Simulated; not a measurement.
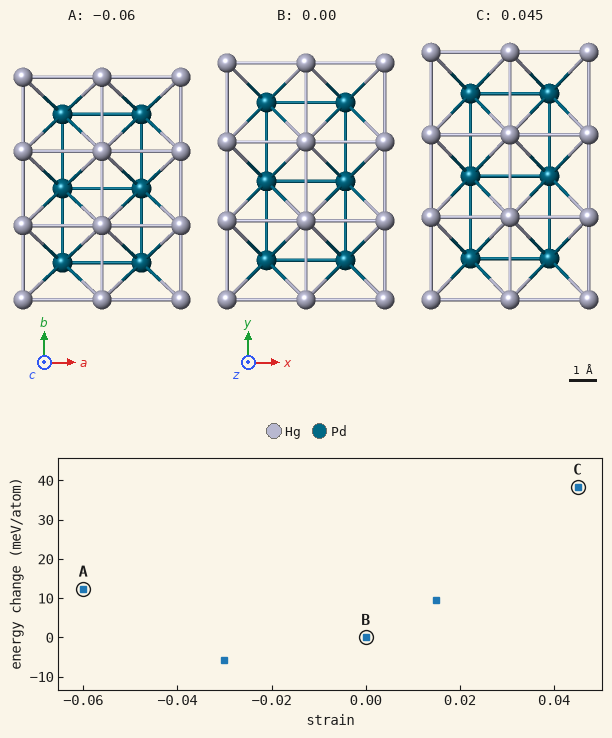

A scan of a crystal of HgPd (P4/mmm): the cell is strained along y alone, with the atoms kept at their fractional coordinates. x, y and z are the Cartesian axes of the input. The lettered frames are marked on the plot. A ball-and-stick model of the cell of the calculation, repeated 2 × 3 × 2 with one cell outlined, seen along the c axis.

Computed with DFT LDA, scalar-relativistic, plane waves, PAW. Set-up: plane-wave cutoff 420 eV; k-point mesh 16 × 16 × 14; occupations gaussian; smearing width 0.15 eV; no spin polarisation. Energies (free energies at the smearing named) are counted from the cell as listed in its source, which wasn't relaxed.

> Read off the main features of the energy profile.

Of the computed points the lowest is at the strain −0.03, −5.8 meV/atom. At the ends of the scan the energy is 12.3 meV/atom (−0.06) and 38.3 meV/atom (0.045). The unrelaxed reference is under a pressure of −4.6 GPa, which tilts the curve. The distortion takes the space group from P4/mmm to Pmmm. At the strain −0.06 the cell of the drawing goes b 3.030 → 2.848 Å.

The computed points:

```
strain  energy change (meV/atom)
−0.060                      12.3
−0.030                      −5.8
 0.000                       0.0
 0.015                       9.6
 0.045                      38.3
```

Run times: 5 of the runs behind this (LDA single point; inputs of 2 atoms) took 23 to 41 s of wall time each (median 37 s), on one thread of Arm Neoverse N1. Launch command: `dft run input.yaml --threads 1 --pin off --max-ram 1228MiB --backend cpu --events-out ev --progress --plain --runs-dir out`. The hosts were shared with other jobs. The program was a development build.
